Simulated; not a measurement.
# LiCl (Fm-3m): relaxation of cell and atoms with PBE0

Aim: the relaxation of cell and atoms of LiCl with PBE0.

All numbers are computed with an electronic-structure code; they aren't measurements. Logs are shortened: lines on timing, memory, paths and dates and some standing lists are left out, and cuts for length are marked.

## 1. Starting point

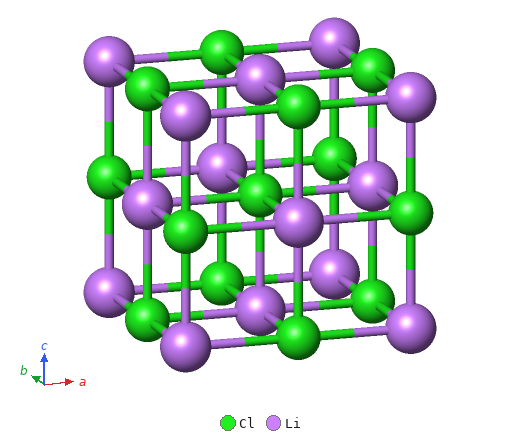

The structure, seen slightly off an axis (chlorine green, lithium purple).

## 2. Relaxation of cell and atoms, PBE0

The input, input.yaml:

```yaml
crystal:
  lattice:
    - [0.0, 2.56477, 2.56477]
    - [2.56477, 0.0, 2.56477]
    - [2.56477, 2.56477, 0.0]
  atoms:
    - { symbol: Cl, position: [0.5, 0.5, 0.5] }
    - { symbol: Li, position: [0.0, 0.0, 0.0] }
hamiltonian:
  xc: pbe0
  pseudopotentials: { kind: paw }
kpoints:
  mp_grid: { grid: [5, 5, 5] }
scf:
  occupations: { method: fermi_dirac, width: 0.05 }
output:
  forces: true
  stress: true
relax:
  f_tol: 0.01
  max_steps: 40
  cell: { stress_tol: 0.05 }
```

Potentials or basis: built-in PAW.

Command:

```console
> dft run input.yaml --threads 2 --pin off --max-ram 5632MiB --backend cpu --events-out ev --progress --plain --runs-dir out
```

The program printed:

```text
Warning: RAYON_NUM_THREADS=2 ignored (pool sized by the plan → 2); use --threads N
Engine: dft, x86_64-unknown-linux-gnu
Pseudopotentials: kind: paw
Pseudopotential: Cl, paw, valence charge 7, recommended cutoff 420 eV (normal), Cl.paw
Pseudopotential: Li, paw, valence charge 3, recommended cutoff 420 eV (normal), Li.paw
Functional definition: PBE0
  parameter a = 0.25
  parameter kappa = 0.804
  parameter beta = 0.06672455060314922
  exchange = (1 - a)*pbe_x(kappa = kappa, mu = beta*pi^2/3) + a*exact_x
  correlation = pbe_c(beta = beta)
Crystal: 2 atoms, lattice volume = 33.742 Å³
Basis set: ecut = 420 eV, 645 PW (Γ), exchange–correlation on 50×50×50 points (8 copies of the dense FFT grid, shifted against one another)
Bands: 9, of which v1, the nominal top of the filled ones, is band 5 counted from 1 (4 counted from 0)
Symmetry: 48 space group operations
Space group: Fm-3m (ITA 225), of the structure as read, at distance tolerance 3.2e-5 Å
k-points: 10 of 125
Non-local potential: Cl, projectors of the file, l = 0: 2, l = 1: 2, l = 2: 2
Non-local potential: Li, projectors of the file, l = 0: 3, l = 1: 2, l = 2: 1
PAW form: soft (Blöchl's): semilocal exchange-correlation on the pseudo side does not see the compensation charge
PAW frozen core: Cl, regenerated for the run's functional, and the local potential with it (the file was generated under x = pbe(κ = 0.804, μ = 0.2195149727645171), c = pbe(β = 0.06672455060314922))
PAW one-centre angular grid: Cl, 110 points (default); XC on 64 Gauss nodes
PAW one-centre angular grid: Li, 110 points (default); XC on 64 Gauss nodes
Initial density: superposition of atomic densities (neutral atoms: chi_scale 0, normalization atom), corrected by the library's trained network
Initial wavefunctions: pseudopotential atomic-orbital guess
Functional: x = pbe(κ = 0.804, μ = 0.2195149727645171), c = pbe(β = 0.06672455060314922), warm-up for x = 0.75 pbe(κ = 0.804, μ = 0.2195149727645171) + 0.25 exact, c = pbe(β = 0.06672455060314922)
SCF iter   1: F=—  HF=-1287.831256 eV  |F-HF|=—  |Δ(HF+E_count)|=         —  Δρ=5.54e-4  dr2=1.34e-4  ethr=1.77e-3  ⟨swp⟩=2.0  Hψ=634  notcnv=0
preconditioner: auto → none  [insulator: Δε(μ)=6.325 eV  Ē_g=14.115 eV  σ=0.050 eV  W_gap=1.00  n_scr=8 (ndim 8)  ℏωp=18.1 eV  f_vac=0.000  D(μ)=0.00/eV (n_scr^D=0)]
iter 2 solved again at ethr=2.91e-8 eV; its pass at ethr=1.34e-6 eV (dr2=2.91e-6 eV) is discarded
SCF iter   2: F=-1287.831109 eV  HF=-1287.831127 eV  |F-HF|=1.76e-5  |Δ(HF+E_count)|=   1.29e-4  Δρ=9.56e-5  dr2=2.91e-6  ethr=2.91e-8  ⟨swp⟩=2.2  Hψ=341  notcnv=0
SCF 1 stopped early in 2 iterations: F = -1287.831109 eV  dr2 = 2.91e-6
Initial density: handed on by an earlier stage of this run
Initial wavefunctions: those handed on with the density
Functional: x = 0.75 pbe(κ = 0.804, μ = 0.2195149727645171) + 0.25 exact, c = pbe(β = 0.06672455060314922)
Frozen-core exchange: fock
SCF iter   1: F=—  HF=-1288.938600 eV  |F-HF|=—  |Δ(HF+E_count)|=         —  Δρ=3.00e-3  dr2=1.60e-3  ethr=2.91e-7  ⟨swp⟩=7.4  Hψ=474  notcnv=0
preconditioner: auto → none  [insulator: Δε(μ)=8.417 eV  Ē_g=16.808 eV  σ=0.050 eV  W_gap=1.00  n_scr=8 (ndim 8)  ℏωp=18.1 eV  f_vac=0.000  D(μ)=0.00/eV (n_scr^D=0)]
SCF iter   2: F=—  HF=-1288.938060 eV  |F-HF|=—  |Δ(HF+E_count)|=   5.40e-4  Δρ=1.37e-3  dr2=4.62e-4  ethr=2.91e-7  ⟨swp⟩=4.0  Hψ=200  notcnv=0
SCF iter   3: F=—  HF=-1288.937927 eV  |F-HF|=—  |Δ(HF+E_count)|=   1.33e-4  Δρ=3.62e-5  dr2=1.74e-4  ethr=2.91e-7  ⟨swp⟩=3.0  Hψ=190  notcnv=0
SCF iter   4: F=—  HF=-1288.939398 eV  |F-HF|=—  |Δ(HF+E_count)|=   1.47e-3  Δρ=2.45e-4  dr2=2.22e-5  ethr=3.09e-9  ⟨swp⟩=4.9  Hψ=260  notcnv=0
SCF iter   5: F=—  HF=-1288.939394 eV  |F-HF|=—  |Δ(HF+E_count)|=   3.95e-6  Δρ=3.96e-5  dr2=2.83e-6  ethr=3.09e-9  ⟨swp⟩=4.0  Hψ=218  notcnv=0
SCF iter   6: F=-1288.939411 eV  HF=-1288.939413 eV  |F-HF|=1.87e-6  |Δ(HF+E_count)|=   1.85e-5  Δρ=3.36e-5  dr2=6.22e-7  ethr=2.38e-9  ⟨swp⟩=4.0  Hψ=214  notcnv=0
SCF 2 stopped early in 6 iterations: F = -1288.939411 eV  dr2 = 6.22e-7
hybrid outer 1: dexx = +1.700e-3 eV, tail = 4.89e-6 eV
Frozen-core exchange: fock
SCF iter   1: F=—  HF=-1288.939441 eV  |F-HF|=—  |Δ(HF+E_count)|=         —  Δρ=2.45e-5  dr2=1.36e-7  ethr=2.45e-7  ⟨swp⟩=4.2  Hψ=243  notcnv=0
preconditioner: auto → none  [insulator: Δε(μ)=8.446 eV  Ē_g=16.812 eV  σ=0.050 eV  W_gap=1.00  n_scr=8 (ndim 8)  ℏωp=18.1 eV  f_vac=0.000  D(μ)=0.00/eV (n_scr^D=0)]
SCF iter   2: F=—  HF=-1288.939441 eV  |F-HF|=—  |Δ(HF+E_count)|=   4.59e-8  Δρ=1.21e-5  dr2=1.44e-8  ethr=1.34e-9  ⟨swp⟩=3.9  Hψ=197  notcnv=0
SCF iter   3: F=—  HF=-1288.939441 eV  |F-HF|=—  |Δ(HF+E_count)|=   7.97e-9  Δρ=1.68e-6  dr2=3.03e-9  ethr=1.19e-10  ⟨swp⟩=2.6  Hψ=149  notcnv=0
SCF iter   4: F=—  HF=-1288.939441 eV  |F-HF|=—  |Δ(HF+E_count)|=   1.33e-8  Δρ=8.66e-7  dr2=2.43e-10  ethr=2.68e-12  ⟨swp⟩=4.0  Hψ=213  notcnv=0
SCF iter   5: F=—  HF=-1288.939441 eV  |F-HF|=—  |Δ(HF+E_count)|=  2.89e-11  Δρ=2.66e-7  dr2=2.68e-11  ethr=2.33e-12  ⟨swp⟩=2.1  Hψ=141  notcnv=0
SCF iter   6: F=-1288.939441 eV  HF=-1288.939441 eV  |F-HF|=1.14e-12  |Δ(HF+E_count)|=  5.23e-12  Δρ=5.17e-8  dr2=1.37e-12  ethr=1.00e-12  ⟨swp⟩=2.0  Hψ=140  notcnv=0
SCF 3 converged in 6 iterations: F = -1288.939441 eV  dr2 = 1.37e-12
  Residual-converged pass: ⟨swp⟩=4.0  Hψ=209  notcnv=0  max |occ|·‖R‖ = 9.8e-9 eV (tolerance 1.0e-8 eV)  dr2=1.40e-12  dr2_onsite=1.70e-13  max |Δocc| = 0.0e0
hybrid outer 2: dexx = +3.140e-8 eV, tail = 1.19e-9 eV, Δε = 1.74e-3 eV (about 3.56e-5 eV left of the loop's levels)
Frozen-core exchange: fock
SCF iter   1: F=—  HF=-1288.939441 eV  |F-HF|=—  |Δ(HF+E_count)|=         —  Δρ=5.88e-7  dr2=4.93e-11  ethr=5.97e-11  ⟨swp⟩=5.9  Hψ=304  notcnv=0
SCF iter   2: F=-1288.939441 eV  HF=-1288.939441 eV  |F-HF|=0.00e0  |Δ(HF+E_count)|=  1.41e-11  Δρ=5.80e-8  dr2=1.72e-12  ethr=1.00e-12  ⟨swp⟩=2.6  Hψ=149  notcnv=0
SCF 4 converged in 2 iterations: F = -1288.939441 eV  dr2 = 1.72e-12
[... 44 lines left out ...]
SCF 8 stopped early in 6 iterations: F = -1288.939856 eV  dr2 = 5.15e-9
hybrid outer 1: dexx = +1.358e-4 eV, tail = 2.78e-7 eV
Frozen-core exchange: fock
SCF iter   1: F=—  HF=-1288.939856 eV  |F-HF|=—  |Δ(HF+E_count)|=         —  Δρ=3.70e-6  dr2=1.49e-9  ethr=1.39e-8  ⟨swp⟩=4.5  Hψ=267  notcnv=0
preconditioner: auto → none  [insulator: Δε(μ)=8.512 eV  Ē_g=16.871 eV  σ=0.050 eV  W_gap=1.00  n_scr=8 (ndim 8)  ℏωp=18.2 eV  f_vac=0.000  D(μ)=0.00/eV (n_scr^D=0)]
SCF iter   2: F=—  HF=-1288.939856 eV  |F-HF|=—  |Δ(HF+E_count)|=   1.54e-9  Δρ=1.99e-6  dr2=3.17e-10  ethr=1.39e-11  ⟨swp⟩=3.5  Hψ=193  notcnv=0
SCF iter   3: F=—  HF=-1288.939856 eV  |F-HF|=—  |Δ(HF+E_count)|=  3.81e-10  Δρ=9.94e-7  dr2=7.07e-11  ethr=2.82e-12  ⟨swp⟩=2.1  Hψ=141  notcnv=0
SCF iter   4: F=-1288.939856 eV  HF=-1288.939856 eV  |F-HF|=2.27e-13  |Δ(HF+E_count)|=  1.43e-10  Δρ=2.84e-8  dr2=4.37e-12  ethr=1.00e-12  ⟨swp⟩=2.9  Hψ=167  notcnv=0
SCF 9 converged in 4 iterations: F = -1288.939856 eV  dr2 = 4.37e-12
  Residual-converged pass: ⟨swp⟩=3.6  Hψ=196  notcnv=0  max |occ|·‖R‖ = 9.8e-9 eV (tolerance 1.0e-8 eV)  dr2=4.36e-12  dr2_onsite=1.21e-14  max |Δocc| = 0.0e0
hybrid outer 2: dexx = +2.426e-9 eV, tail = 1.81e-10 eV, Δε = 1.04e-4 eV (about 2.66e-6 eV left of the loop's levels)
Frozen-core exchange: fock
SCF iter   1: F=—  HF=-1288.939856 eV  |F-HF|=—  |Δ(HF+E_count)|=         —  Δρ=1.47e-7  dr2=2.15e-12  ethr=9.05e-12  ⟨swp⟩=5.7  Hψ=288  notcnv=0
SCF iter   2: F=-1288.939856 eV  HF=-1288.939856 eV  |F-HF|=4.55e-13  |Δ(HF+E_count)|=  4.55e-13  Δρ=1.80e-8  dr2=7.11e-14  ethr=1.00e-12  ⟨swp⟩=2.0  Hψ=140  notcnv=0
SCF 10 converged in 2 iterations: F = -1288.939856 eV  dr2 = 7.11e-14
  Residual-converged pass: ⟨swp⟩=4.0  Hψ=200  notcnv=0  max |occ|·‖R‖ = 8.4e-9 eV (tolerance 1.0e-8 eV)  dr2=7.36e-14  dr2_onsite=2.97e-14  max |Δocc| = 0.0e0
hybrid outer 3: dexx = +1.592e-12 eV, tail = 2.35e-13 eV, Δε = 3.66e-6 eV (about 2.05e-7 eV left of the loop's levels), ΔF = 2.37e-30 eV/Å (tail 7.07e-31)
relax step   3: F+E_penalty+E_count = -1288.93985632 eV  Δ(F+E_penalty+E_count) = -4.328e-5 eV  max|allowed force component| = 9.696e-31 eV/Å  Δτ_max = 0.0000 Å  P = +0.002 GPa  Ω = 33.378 Å³  energy of the carried Pulay correction = +6.193e-6 eV  (12 SCF iters, accepted)
Frozen-core exchange: fock
iter 1 solved again at ethr=5.13e-12 eV; its pass at ethr=1.00e-1 eV (dr2=5.13e-10 eV) is discarded
SCF iter   1: F=—  HF=-1288.939846 eV  |F-HF|=—  |Δ(HF+E_count)|=         —  Δρ=3.90e-6  dr2=6.29e-10  ethr=5.13e-12  ⟨swp⟩=15.0  Hψ=885  notcnv=2  reapply=1
preconditioner: auto → none  [insulator: Δε(μ)=9.010 eV  Ē_g=17.248 eV  σ=0.050 eV  W_gap=1.00  n_scr=8 (ndim 8)  ℏωp=18.2 eV  f_vac=0.000  D(μ)=0.00/eV (n_scr^D=0)]
SCF iter   2: F=—  HF=-1288.939846 eV  |F-HF|=—  |Δ(HF+E_count)|=  7.59e-11  Δρ=1.98e-6  dr2=2.16e-10  ethr=5.13e-12  ⟨swp⟩=4.1  Hψ=164  notcnv=0
iter 3 solved again at ethr=1.00e-12 eV; its pass at ethr=1.58e-12 eV (dr2=2.21e-12 eV) is discarded
SCF iter   3: F=—  HF=-1288.939846 eV  |F-HF|=—  |Δ(HF+E_count)|=  2.23e-10  Δρ=1.87e-7  dr2=2.39e-10  ethr=1.00e-12  ⟨swp⟩=2.0  Hψ=304  notcnv=0
SCF iter   4: F=—  HF=-1288.939846 eV  |F-HF|=—  |Δ(HF+E_count)|=   1.67e-8  Δρ=6.30e-7  dr2=3.94e-11  ethr=1.00e-12  ⟨swp⟩=4.4  Hψ=283  notcnv=0
SCF iter   5: F=-1288.939846 eV  HF=-1288.939846 eV  |F-HF|=9.55e-12  |Δ(HF+E_count)|=  2.24e-10  Δρ=9.78e-8  dr2=2.64e-12  ethr=1.00e-12  ⟨swp⟩=3.6  Hψ=156  notcnv=0
SCF 11 converged in 5 iterations: F = -1288.939846 eV  dr2 = 2.64e-12
hybrid outer 1: dexx = +1.837e-8 eV, tail = 7.48e-11 eV
Frozen-core exchange: fock
SCF iter   1: F=—  HF=-1288.939846 eV  |F-HF|=—  |Δ(HF+E_count)|=         —  Δρ=1.46e-7  dr2=4.52e-12  ethr=3.74e-12  ⟨swp⟩=10.4  Hψ=455  notcnv=0
SCF iter   2: F=-1288.939846 eV  HF=-1288.939846 eV  |F-HF|=0.00e0  |Δ(HF+E_count)|=  2.96e-12  Δρ=2.39e-8  dr2=1.02e-13  ethr=1.00e-12  ⟨swp⟩=2.0  Hψ=140  notcnv=0
SCF 12 converged in 2 iterations: F = -1288.939846 eV  dr2 = 1.02e-13
  Residual-converged pass: ⟨swp⟩=3.3  Hψ=194  notcnv=0  max |occ|·‖R‖ = 1.0e-8 eV (tolerance 1.0e-8 eV)  dr2=1.19e-13  dr2_onsite=1.30e-14  max |Δocc| = 0.0e0
hybrid outer 2: dexx = +1.066e-12 eV, tail = 2.40e-13 eV, Δε = 2.41e-6 eV (about 1.68e-7 eV left of the loop's levels)
relax step   4: F+E_penalty+E_count = -1288.93984626 eV  Δ(F+E_penalty+E_count) = +1.005e-5 eV  max|allowed force component| = 1.611e-30 eV/Å  Δτ_max = 0.0000 Å  P = +0.003 GPa  Ω = 33.378 Å³  stress off target by 2.68e-3 GPa  SCF on the basis re-selected at this cell (its energy is not comparable with the rows above)  (7 SCF iters)
basis re-selected at this cell: Δ(F+E_penalty+E_count) = +1.005e-5 eV, ΔP = +0.001 GPa vs the last step (what re-selecting the basis moved, of the pressure what is left beyond the Pulay correction that the steps carried, after the strain that the cell walked since its last selection, with what the two solves' SCF thresholds leave and, on support functions, any second-order correction that the steps lacked; it is no measure of the basis error at this ecutwfc). This SCF's stress stands 2.68e-3 GPa from its target on what of the cell is left free (relax.cell.stress_tol is 5.00e-2 GPa) and its largest allowed force component is 1.61e-30 eV/Å (relax.f_tol is 1.00e-2 eV/Å): within both
hybrid SCF converged: 2 outer / 7 inner (+0 warm-up), last move |dexx| = 1.07e-12 eV, tail = 2.40e-13 eV
Stability not checked: this state was not tested for a lower state beside it, because the functional holds exact exchange (a hybrid, or Hartree-Fock), whose exchange loop this test does not read (fock_operator; see scf.lower_state_search)
Free energy (F): -1288.939846 eV
Frozen-core exchange: fock
Harris-Foulkes:  -1288.939846 eV  (|F-HF|=0.00e0)
Internal energy: -1288.939846 eV  (E = F + TS)
E sigma→0 (E₀):  -1288.939846 eV
Fermi energy:    4.741142 eV
--- Per-component energies (eV) ---
  E_band       = -124.764869
  E_kinetic    = 183.834235
  E_local      = -322.497904  (includes V_loc(G=0)·N_el)
  E_nonlocal   = -4.896368
  E_hartree    = 94.034207
  E_xc         = -91.532651
  E_vxc        = -105.756216  (∫ρ·V_xc dr)
  E_exx        = -30.999108  (= α·E_x^exact, valence–valence)
  E_paw        = -677.702479  (= ΣΔE_a)
  E_vpaw       = -1.518897  (= ΣTr[D̂ρ^β])
  E_aug_tail   = 0.000088  (compensation charges beyond the density's cutoff)
  E_ewald      = -439.075471
  E_core_change = -0.104394  (= ΣΔE_core)
  E_smearing   = -0.000000  (= −TS)
  E_closure    = 0.000000  (closes the sum)
  Σ components = -1288.939846   (vs F -1288.939846, Δ=0.00e0)
--- Forces (eV/Å), atoms counted from 1 ---
  atom   1  Cl     0.00000000    -0.00000000     0.00000000
  atom   2  Li    -0.00000000     0.00000000     0.00000000
  max |Σ_I F_I| component: 2.56e-30 eV/Å
--- Stress (GPa, compression-positive) ---
        0.002676      -0.000000      -0.000000
       -0.000000       0.002676       0.000000
       -0.000000      -0.000000       0.002676
  P = ⅓ Tr σ = 0.0027 GPa (0.027 kbar)
--- Band table (eV; the first three rows and the last of 10) ---
  k-point 0: bands = ["-45.8322", "-14.2969", "0.4411", "0.4411", "0.4411", "8.9535", "14.5841"]
  k-point 1: bands = ["-45.8311", "-14.0923", "-0.8187", "0.3349", "0.3349", "9.8007", "13.5367"]
  k-point 2: bands = ["-45.8293", "-13.7239", "-2.4396", "0.1781", "0.1781", "9.4398", "12.3769"]
  k-point 9: bands = ["-45.8280", "-13.4579", "-2.1322", "-1.4642", "-0.5142", "11.9149", "12.3360"]
  guard bands above this table: 2 of the run's 9 bands. The solve was not asked for them (output.publish_guard_bands: true or output.eigenvalues: true publishes all)
--- Relaxed structure (3 steps of the walk, 3 accepted, 1 SCFs on fresh bases) ---
  F+E_penalty+E_count = -1288.93984626 eV   max|allowed force component| = 1.611e-30 eV/Å   (the final SCF, on the basis selected at the relaxed cell)
  cell:  # Å, volume = 33.3780 Å³
    - [-9.17166965921206e-34, 2.5555041467979978, 2.5555041467979978]
    - [2.5555041467979978, -1.2228892878949416e-33, 2.5555041467979978]
    - [2.5555041467979978, 2.5555041467979978, -1.2738430082238975e-33]
  atoms:
    - { symbol: Cl, position: [0.5, 0.5, 0.5] }
    - { symbol: Li, position: [2.4443919744880263e-36, -1.6621865426551517e-36, -4.399905554076527e-36] }
```

Wall time 14 s (2 threads of Intel Xeon 6975P-C (Granite Rapids), shared host); peak memory 0.65 GiB.

What came out:

```yaml
Free_energy: -1288.9398 eV
Relaxed_volume: 16.69 Å³/atom
Relaxed_cell: a = 3.614 Å, b = 3.614 Å, c = 3.614 Å, α = 60.00°, β = 60.00°, γ = 60.00°
Space_group_after_relaxing: Fm-3m (No. 225)
Energy_gained_by_relaxing: 0.2 meV/atom
Ionic_steps: 4
Pressure_after_relaxing: 0.0 GPa
Band_gap_on_the_k_mesh: 8.51 eV, direct
```

Step by step:
```
step  energy change (eV)  largest force (eV/Å)  volume (Å³)
   1              0.0000                0.0000        33.74
   2             -0.0004                0.0000        33.49
   3             -0.0004                0.0000        33.38
   4             -0.0004                0.0000        33.38
```

Final structure:
```xyz
2
Lattice="0.0000 2.5555 2.5555 2.5555 0.0000 2.5555 2.5555 2.5555 0.0000" Properties=species:S:1:pos:R:3 pbc="T T T"
Cl    2.5555    2.5555    2.5555
Li    0.0000    0.0000    0.0000
```

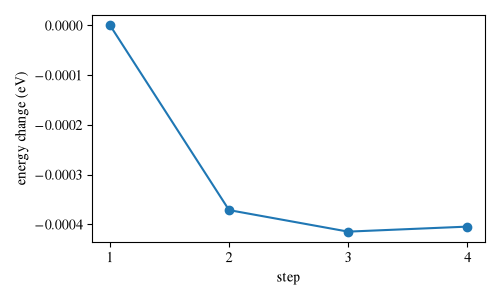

Energy along the run.

Caveat: the k mesh is coarse (spacing up to 0.42 Å⁻¹), so the values aren't converged, least of all with exact exchange; odd divisions of the mesh miss points on the zone boundary, where band edges often lie, so the gap on the mesh can be too wide; the plane-wave basis is chosen anew once the cell has moved, so the energies of steps on either side of that aren't comparable.
